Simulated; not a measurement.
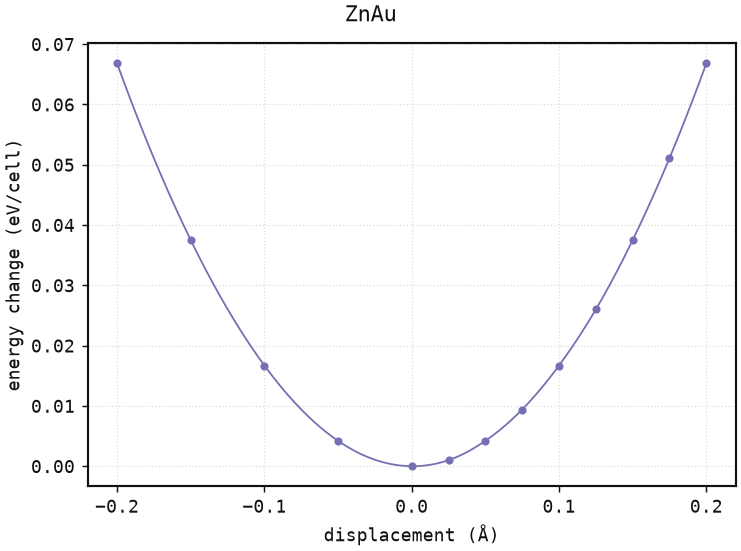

The picture above shows the energy change against displacement for ZnAu, space group Pm-3m (No. 221).

Starting cell:
```xyz
2
Lattice="3.1470 0.0000 0.0000 0.0000 3.1470 0.0000 0.0000 0.0000 3.1470" Properties=species:S:1:pos:R:3 pbc="T T T"
Zn    1.5735    1.5735    1.5735
Au    0.0000    0.0000    0.0000
```

Method: all atoms of one element of a crystal moved along a line, all else fixed, by plane-wave density functional theory with PAW datasets, free energies less that of the undisturbed cell; scalar-relativistic. Level: PBEsol, no spin polarisation.

wave cutoff 420 eV; k mesh 16×16×16; occupations Gaussian; smearing width 0.15 eV; k shift (0, 0, 0) (mesh steps); start as given; moved element Zn; direction (0, 0, 1) (Cartesian unit vector).

The points at displacement −0.15, −0.05, 0.1 and 0.2 follow from computed ones by symmetry.

Question: Is the given structure stable along this path?

Answer: Yes: the energy rises on both sides of the starting structure, which is therefore a minimum along this path.

Question: What does the calculation give for the harmonic force constant k (E = k x²/2 near the start)?

Answer: 3.33 eV/Å².

Caveats: reference crystal is not relaxed.

Time and hardware: 9 of the runs behind this (PBEsol single point; inputs of 2 atoms) needed 4.8 to 28 s of wall time each (median 19 s), on one thread of Arm Neoverse V2. Launch command: `dft run input.yaml --threads 1 --pin off --max-ram 2560MiB --backend cpu --events-out ev --progress --plain --runs-dir out`. The hosts were shared, and the program was a development build.
